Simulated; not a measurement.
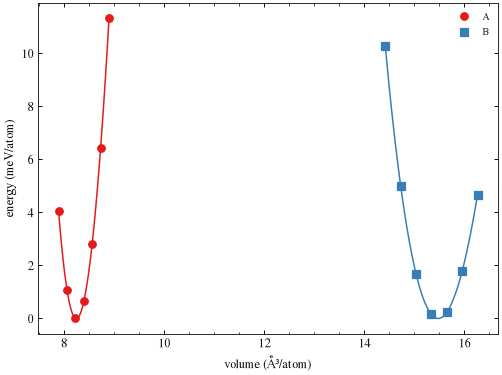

The figure compares two calculations of the energy against volume, each curve from its own zero. The first is for Li₂S, space group Fm-3m (No. 225).

The cell holds 3 atoms.

How it was computed, with an electronic-structure code: plane-wave DFT, no spin polarisation; energies at scaled volumes of the given cell, shape and fractions fixed, counted from the fit's minimum, third-order Birch-Murnaghan fit. Level: PBE.

k mesh 8×8×8; occupations Fermi–Dirac; smearing width 0.05 eV; potentials built-in PAW; wave cutoff 420 eV; density cutoff 1680 eV.

In the second, S is replaced by O on all its sites, which gives Li₂O in the same structure. The second calculation uses k mesh 10×10×10.

### Which of A and B is the second calculation, and what did the change do?

A. The equilibrium volume falls from 15.48 to 8.25 Å³/atom (−47 %) and the bulk modulus rises from 40.7 to 79.4 GPa (+95 %).

V0 and the bulk modulus come from third-order Birch–Murnaghan fits.

Cost: of two timed runs behind this (PBE equation of state; inputs of 3 atoms), the shorter took 8.1 s of wall time and the longer 13 s, on one thread of Intel Xeon at 2.3 GHz. The hosts were shared with other jobs. The program was a development build.
